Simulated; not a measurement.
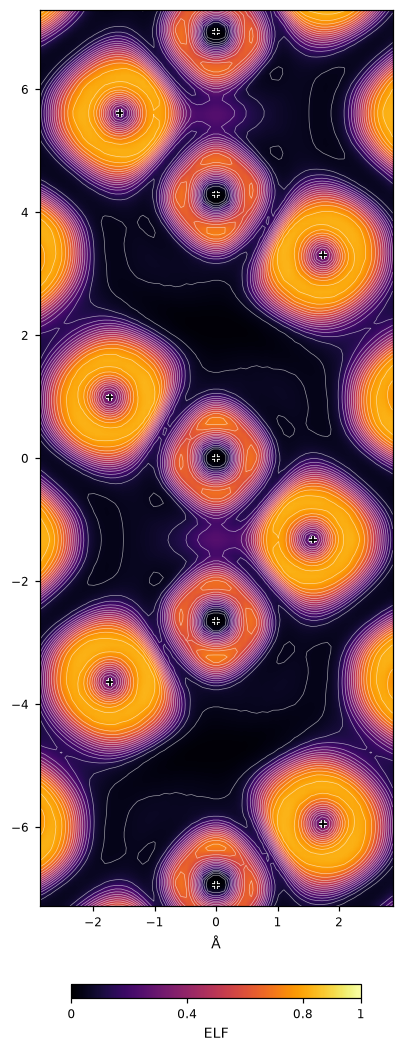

The electron localisation function on a plane through atoms (crosses mark nuclei in the plane).

All numbers below come from DFT PBEsol, scalar-relativistic, plane waves, PAW.

Candidates:
A. SnF₄, a = 4.11 Å, b = 4.11 Å, c = 8.16 Å, α = 90.00°, β = 90.00°, γ = 90.00°. Space group I4/mmm.
B. Ti₂O₃, a = 5.04 Å, b = 5.04 Å, c = 13.88 Å, α = 90.00°, β = 90.00°, γ = 120.00°. Space group R-3c; computed without spin polarisation.

> Which system is this?

Candidate B: Ti₂O₃ on the (010) plane of the conventional cell, which holds Ti and O. Ti–O (2.00 Å): the ELF peaks at about 0.85 in the valence shell of O, 0.6 Å from its nucleus, and is about 0.15 at the midpoint: no shared electron pair shows on this line. Ti–Ti (2.65 Å): the ELF is about 0.25 at the midpoint; no shared electron pair shows on this line.

Of two timed runs behind this (PBEsol single point; inputs of 5 to 10 atoms), the shorter needed 77 s of wall time and the longer 3.1 min, on 2 threads of AMD EPYC (Zen 3). The hosts were shared, and the program was a development build.
